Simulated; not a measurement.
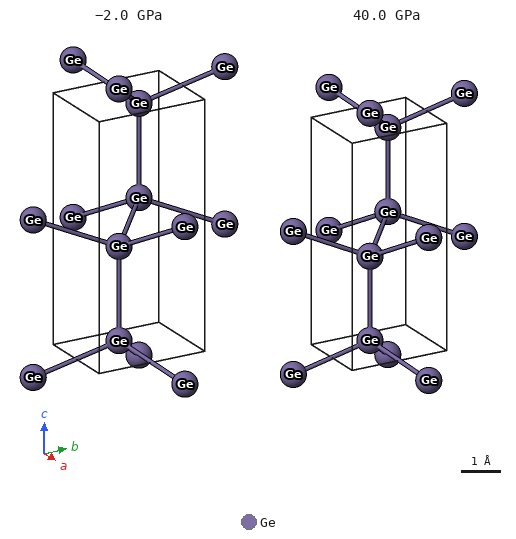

A crystal of Ge (set up in P6_3/mmc), relaxed (cell and atoms) at several target pressures. The picture shows the first and the last member. The picture is a ball-and-stick view of the cell of the calculation, seen slightly off an axis.

Computed with an electronic-structure code: DFT PBEsol, scalar-relativistic, plane waves, PAW. (plane-wave cutoff 420 eV; k-point mesh 12 × 12 × 6 at −2.0 to 10.0, 12 × 12 × 8 at 20.0 and 40.0 GPa; occupations gaussian; smearing width 0.1 eV; no spin polarisation; cell and atoms relaxed; force threshold 0.008 eV/Å)

```tsv
pressure (GPa)	volume (Å³/atom)	a (Å)	c (Å)
−2.0	23.557	4.040	6.666
0.0	22.816	3.997	6.596
2.0	22.185	3.960	6.535
5.0	?	?	?
10.0	20.370	3.845	6.365
20.0	18.877	3.746	6.213
40.0	16.951	3.608	6.016
```

Estimate the missing row from the others, and compare with the calculation.

Murnaghan's form V = V₀(1 + B′P/B₀)^(−1/B′), with V₀ = 22.816 Å³ from the row at zero pressure, fits the other rows with B₀ = 69.0 GPa and B′ = 4.12 (largest miss 0.026 Å³). At 5.0 GPa it gives 22.816 × (1 + 4.12 × 5.0/69.0)^(−1/4.12) = 21.414 Å³ per atom. The calculation gives 21.401 Å³/atom (a = 3.911 Å, c = 6.464 Å). The estimate is 0.013 Å³/atom too high. From the first member to the last: Ge–Ge 2.495 → 2.230 Å, Ge–Ge 2.478 → 2.224 Å.

The whole series:

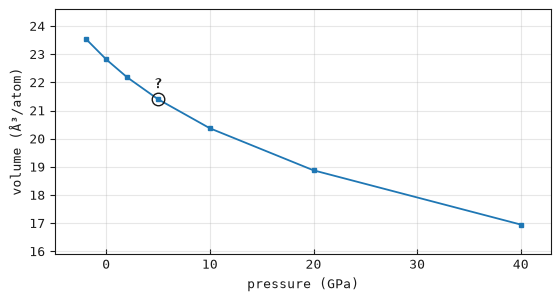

Each member starts from this one structure; whether another phase lies lower wasn't checked.

Cost: 7 of the runs behind this (inputs of 4 atoms) needed 22 to 39 s of wall time each (median 32 s), on 1 to 2 threads of Intel Xeon Platinum 8259CL (Skylake/Cascade Lake) or Intel Xeon Platinum 8488C (Sapphire Rapids). Of these: PBEsol cell relaxation, 32 s on 2 threads. The hosts were shared with other jobs. The program was a development build.
